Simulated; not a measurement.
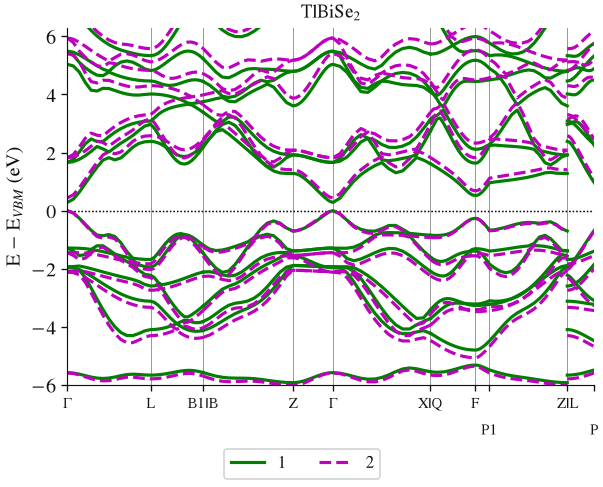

Band structures of TlBiSe2, space group R-3m, 4 atoms in the primitive cell (a = 4.282 Å, c = 22.755 Å (hexagonal axes)), by two methods on the same cell. Each is counted from its own valence-band top.

**Which curve is which? The methods: exchange-only PBE, r2SCAN.**

1 is exchange-only PBE; 2 is r2SCAN. exchange-only PBE gives a gap of 0.29 eV along the path and r2SCAN gives a gap of 0.44 eV along the path.

Settings. exchange-only PBE: exchange-only PBE, built-in PAW, no spin polarisation, no spin-orbit coupling, 7×7×7 k mesh, 420 eV cutoff, Fermi-Dirac smearing of 0.05 eV. r2SCAN: built-in PAW, no spin polarisation, no spin-orbit coupling, 7×7×7 k mesh, 500 eV cutoff, Fermi-Dirac smearing of 0.05 eV.

In reduced coordinates of the cell that was run, L is (0.5, 0, 0), B1 is (0.5, 0.184, −0.184), B is (0.816, 0.5, 0.184), Z is (0.5, 0.5, 0.5), X is (0.342, 0, −0.342), Q is (0.658, 0.342, 0), F is (0.5, 0.5, 0), P1 is (0.658, 0.658, 0.184) and P is (0.816, 0.342, 0.342). The cell is at 9 GPa in exchange-only PBE and 0 GPa in r2SCAN. Spin-orbit coupling is left out, which matters for Bi, Tl and Se and can close so small a gap. The PAW data sets were made with another functional. With spin-orbit coupling the bands at Γ invert, which makes this a topological insulator. The cell comes from a database of computed structures, and whether it is the stable form of this composition wasn't checked.

Run times: of two timed runs behind this (inputs of 4 atoms), the shorter took 15 s of wall time and the longer 25 s, on 2 threads of Arm Neoverse V2. For example: r2SCAN band structure, 25 s. Launch command: `dft run input.yaml --threads 2 --pin off --max-ram 5120MiB --backend cpu --events-out ev --progress --plain --runs-dir out`. The hosts were shared, so the times are rough. The program was a development build.
